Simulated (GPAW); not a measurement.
System: Cu (space group Fm-3m).

Computed with GPAW 26.7.0: PAW DFT in plane waves, on a grid or in atomic orbitals, no spin polarisation; energies at scaled volumes of the given cell, shape and fractions fixed, counted from the fit's minimum, third-order Birch-Murnaghan fit. All runs: no spin polarisation.

k mesh 13×13×13; occupations Fermi–Dirac; smearing width 0.05 eV; wave cutoff 600 eV.

Settings that differ: revPBE + D3(BJ): potentials GPAW-PAW-data-sets-(gpaw-data-1.2.1); r2SCAN: potentials GPAW-PAW-data-sets-(gpaw-data-1.2.1); AM05: potentials PAW-data-sets-made-by gpaw-setup-for-the-functional; PBEsol: potentials PAW-data-sets-made-by gpaw-setup-for-the-functional; M06-L: potentials GPAW-PAW-data-sets-(gpaw-data-1.2.1).

Predict the pressure against volume, with one curve for each functional. The cases: revPBE + D3(BJ); r2SCAN; AM05; PBEsol; M06-L.

The fitted equilibrium volumes, smallest first, are revPBE + D3(BJ) 11.135, AM05 11.433, PBEsol 11.463, r2SCAN 11.575, M06-L 11.579 Å³/atom. The fitted bulk moduli, smallest first, are M06-L 121.5, r2SCAN 162.0, AM05 162.1, PBEsol 164.1, revPBE + D3(BJ) 175.9 GPa. For revPBE + D3(BJ), the pressure falls from 0.28 GPa at volume 11.10 Å³/atom to −15.41 GPa at 12.52 Å³/atom, and changes sign near 11.12 Å³/atom. For r2SCAN, the pressure falls from 7.21 GPa at volume 11.10 Å³/atom to −10.58 GPa at 12.52 Å³/atom, and changes sign near 11.56 Å³/atom.

revPBE + D3(BJ):
```
volume (Å³/atom)  pressure (GPa)
           11.10            0.28
           11.34           -3.26
           11.57           -6.37
           11.81           -9.09
           12.05          -11.48
           12.28          -13.58
           12.52          -15.41
```

r2SCAN:
```
volume (Å³/atom)  pressure (GPa)
           11.10            7.21
           11.34            3.24
           11.57           -0.26
           11.81           -3.35
           12.05           -6.07
           12.28           -8.47
           12.52          -10.58
```

AM05:
```
volume (Å³/atom)  pressure (GPa)
           11.10            4.89
           11.34            1.15
           11.57           -2.15
           11.81           -5.05
           12.05           -7.61
           12.28           -9.87
           12.52          -11.85
```

PBEsol:
```
volume (Å³/atom)  pressure (GPa)
           11.10            5.46
           11.34            1.62
           11.57           -1.76
           11.81           -4.74
           12.05           -7.38
           12.28           -9.70
           12.52          -11.74
```

M06-L:
```
volume (Å³/atom)  pressure (GPa)
           11.10            4.50
           11.34            1.48
           11.57           -1.22
           11.81           -3.61
           12.05           -5.78
           12.28           -7.73
           12.52           -9.49
```

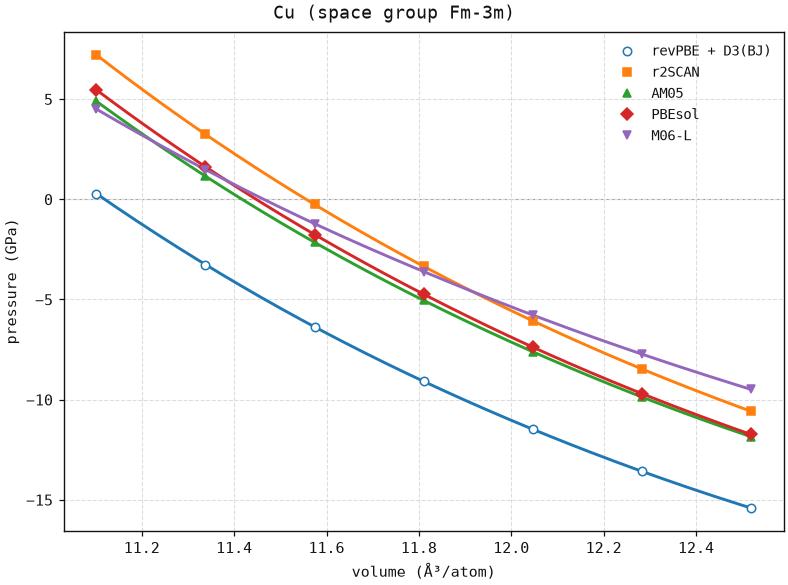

Note: the fit and the printed pressures may not fully agree, or the minimum may lie near the end of the range (revPBE + D3(BJ), r2SCAN, M06-L).

Wall times: PBEsol equation of state, 31 s; revPBE+D3(BJ) equation of state, 52 s; AM05 equation of state, 62 s; r2SCAN equation of state, 91 s; M06-L equation of state, 5.1 min. They ran on one thread of AMD EPYC 9R45 (Zen 5) or Intel Xeon Platinum 8581C (Emerald Rapids). Each time covers all that its run computed. The hosts were shared, so the times are rough.
